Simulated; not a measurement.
A series of calculations on LiSn

**1. Relaxation**

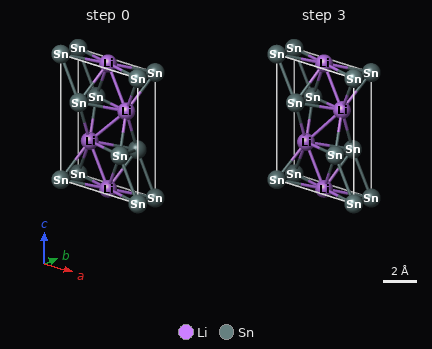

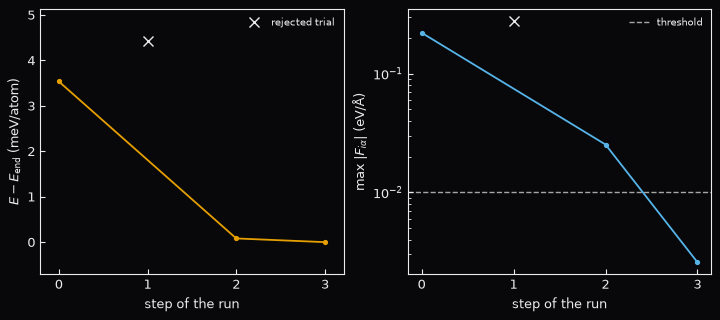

First and last geometry of a relaxation of a crystal of LiSn (set up in P2/m), with the history of the run. A ball-and-stick model of the cell of the calculation, seen slightly off an axis.

Case: the database's cell, atoms relaxed.

Theory: DFT PBE, scalar-relativistic, plane waves, PAW.

Input file:
```yaml
crystal:
  lattice:
    - [5.17, 0.0, 0.0]
    - [0.0, 3.18, 0.0]
    - [-1.93794, 0.0, 7.49346]
  atoms:
    - { symbol: Li, position: [0.263, 0.5, 0.336] }
    - { symbol: Li, position: [0.737, 0.5, 0.664] }
    - { symbol: Li, position: [0.5, 0.5, 0.0] }
    - { symbol: Sn, position: [0.234, 0.0, 0.66] }
    - { symbol: Sn, position: [0.766, 0.0, 0.34] }
    - { symbol: Sn, position: [0.0, 0.0, 0.0] }
basis:
  ecutwfc: 420
kpoints:
  mp_grid: { grid: [8, 12, 6] }
hamiltonian:
  xc: pbe
scf:
  occupations: { method: gaussian, width: 0.1 }
output:
  forces: true
  stress: true
  eigenvalues: true
relax:
  adjacent_minimum: "off"
  f_tol: 0.01
  max_steps: 40
```

Command:
```bash
dft run input.yaml --threads 1 --pin off --max-ram 2560MiB --backend cpu --events-out ev --progress --plain --runs-dir out
```

Q: Read the history and describe the run.

A: It converged. The energy falls by 3.5 meV per atom in 2 accepted moves (3 points after the start). The largest force component goes from 0.22 to 0.0026 eV/Å. The line search rejected the trial step at point 1 of the run, counted from 0. The largest moves, 0.074 Å, are those of Li1 and Li2. Li1 goes along [1 0 −2]. Largest moves by element: Li 0.074 Å, Sn 0.043 Å. The lattice vectors keep their values. Among the contacts that change: Li1–Li3 3.140 → 3.066 Å, Li1–Sn5 3.028 → 3.099 Å, Li1–Sn5 (another image) 3.042 → 2.974 Å, Li1–Li2 3.055 → 3.114 Å. The space group stays P2/m (No. 10).

**2. Relaxation**

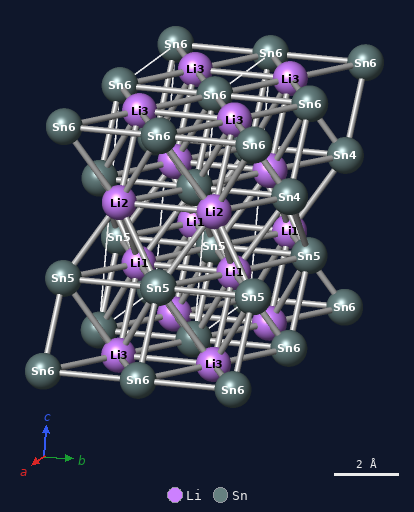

This is the input geometry for a relaxation of crystalline LiSn (set up in P2/m). A ball-and-stick model of the cell of the calculation, repeated 2 × 2 × 1 with one cell outlined, seen slightly off an axis.

Level of theory: DFT PBE, scalar-relativistic, plane waves, PAW.

Input
```yaml
crystal:
  lattice:
    - [5.17, 0.0, 0.0]
    - [0.0, 3.18, 0.0]
    - [-1.93794, 0.0, 7.49346]
  atoms:
    - { symbol: Li, position: [0.263, 0.5, 0.336] }
    - { symbol: Li, position: [0.737, 0.5, 0.664] }
    - { symbol: Li, position: [0.5, 0.5, 0.0] }
    - { symbol: Sn, position: [0.234, 0.0, 0.66] }
    - { symbol: Sn, position: [0.766, 0.0, 0.34] }
    - { symbol: Sn, position: [0.0, 0.0, 0.0] }
basis:
  ecutwfc: 420
kpoints:
  mp_grid: { grid: [8, 12, 6] }
hamiltonian:
  xc: pbe
scf:
  occupations: { method: gaussian, width: 0.1 }
output:
  forces: true
  stress: true
  eigenvalues: true
  write_density: true
  write_potential: true
  elf: true
  volumetric_format: npy
relax:
  adjacent_minimum: "off"
  f_tol: 0.005
  max_steps: 80
  cell: { stress_tol: 0.05 }
```

Launched with:
```bash
dft run input.yaml --threads 1 --pin off --max-ram 2560MiB --backend cpu --events-out ev --progress --plain --runs-dir out
```

### Where does the relaxation end?

The largest moves relative to the cell, 0.068 Å, are those of Sn4 and Sn5. Sn4 goes along +a. Largest moves by element: Sn 0.068 Å, Li 0.055 Å. Cell: a 5.170 → 5.162 Å (−0.1 %), b 3.180 → 3.253 Å (+2.3 %), c 7.740 → 7.734 Å (−0.1 %), β 104.5° → 105.6°. Volume +1.5 %. Some distances before and after: Li1–Sn5 3.028 → 3.114 Å, Li1–Li1 3.180 → 3.253 Å, Sn4–Sn4 3.180 → 3.253 Å, Sn4–Sn6 3.160 → 3.213 Å. The space group stays P2/m (No. 10). The energy falls by 36.6 meV per cell of the calculation in 4 accepted moves (5 points after the start). The largest force component goes from 0.22 to 0.0017 eV/Å. The pressure goes from 1.00 to −0.02 GPa. The SCF was repeated once at an unchanged geometry on a basis and grid sized afresh for the cell, which shifted the energy by 0.2 meV per cell of the calculation at most. Cost: 5 min on 1 thread of Arm Neoverse V1, with other jobs on the host, peak memory 0.74 GiB.

After the run, drawn alike:

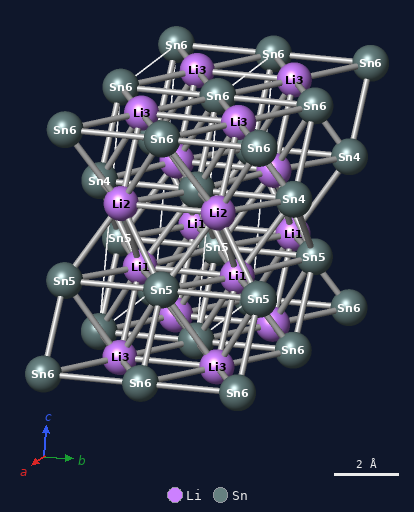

**3. A change**

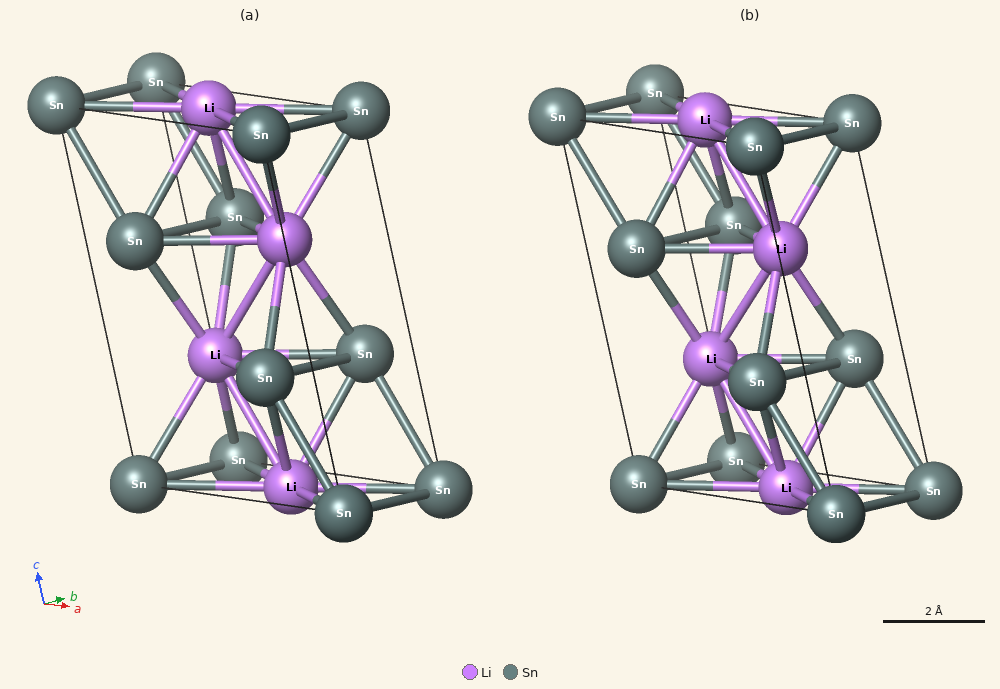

Left: a crystal of LiSn (set up in P2/m). Right: the same structure after one change, at the same scale. A ball-and-stick model of the cell of the calculation, seen from a free direction.

Method: DFT PBE, scalar-relativistic, plane waves, PAW. (plane-wave cutoff 420 eV; k-point mesh 8 × 12 × 6; occupations gaussian; smearing width 0.1 eV; no spin polarisation)

Question: What was changed?

Answer: The volume is changed by −9.0 %. The cell's shape and the atoms are relaxed at that volume.

Question: And its effect?

Answer: Energy change: +21.2 meV per atom. Pressure: 0.0 GPa before, 3.9 GPa after. Cell: a 5.162 → 4.970 Å (−3.7 %), b 3.253 → 3.177 Å (−2.3 %), c 7.734 → 7.508 Å (−2.9 %), β 105.6° → 106.2°. Volume −9.0 %. The largest moves relative to the cell, 0.067 Å, are those of Sn atoms. By element the largest moves are Sn 0.067 Å, Li 0.050 Å. Near-neighbour distances before and after: Li–Sn 3.066 → 2.948 Å, Li–Sn 2.990 → 2.877 Å, Li–Sn 3.054 → 2.947 Å, Li–Sn 3.016 → 2.915 Å. The space group stays P2/m (No. 10).
